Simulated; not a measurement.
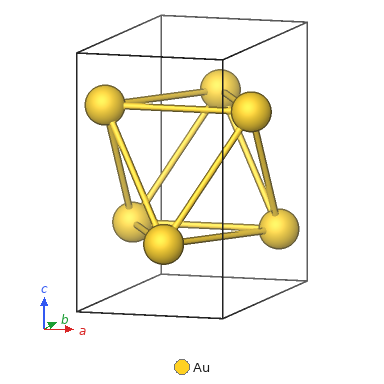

System: Au, space group Cmcm (No. 63). The picture shows the conventional cell.

Structure:
```cif
data_structure
_symmetry_space_group_name_H-M 'P 1'
_symmetry_Int_Tables_number 1
_cell_length_a 2.8850
_cell_length_b 2.8850
_cell_length_c 4.8007
_cell_angle_alpha 90.000
_cell_angle_beta 90.000
_cell_angle_gamma 121.486
_cell_volume 34.08
loop_
_atom_site_label
_atom_site_type_symbol
_atom_site_fract_x
_atom_site_fract_y
_atom_site_fract_z
_atom_site_occupancy
Au1 Au 0.66390 0.33610 0.25000 1
Au2 Au 0.33610 0.66390 0.75000 1
```

Computed with an electronic-structure code: elements put in turn on all sites of one element of the given relaxed cell, each crystal relaxed again keeping its symmetry; energy over elements is per atom, over the elements' standard states; plane waves with PAW datasets, Γ-centred k mesh; energies extrapolated to zero smearing. Level: PBEsol, no spin polarisation.

```
    setting   value
wave cutoff  420 eV
```

What does the calculation give for the formation energies of the crystals made by putting other elements on the sites of Au? The cases: Hg; Ag; Cu.

The lowest is Ag, at 0.0095 eV/atom; the next, Cu, is 0.0014 eV/atom higher. In rising order: Ag (0.0095), Cu (0.0109), Hg (0.0124), in eV/atom. The volume per atom, in Å³, is 23.4 for Hg, 16.7 for Ag and 11.3 for Cu.

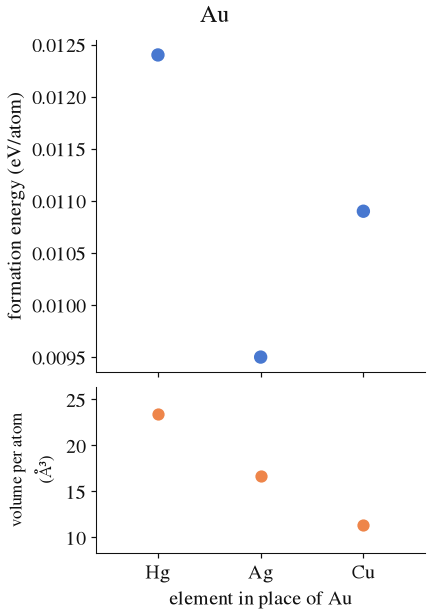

Run times: 4 timed runs behind this (PBEsol cell relaxation; inputs of 2 atoms) took 60 s to 2 min of wall time each, on one thread of AMD EPYC 7R13 (Zen 3) or AMD EPYC 7R43 (Zen 3), where recorded. Launch command of the longest: `dft run input.yaml --threads 1 --pin off --max-ram 1331MiB --backend cpu --events-out ev --progress --plain --runs-dir out`. Some hosts were shared, and the program was a development build.
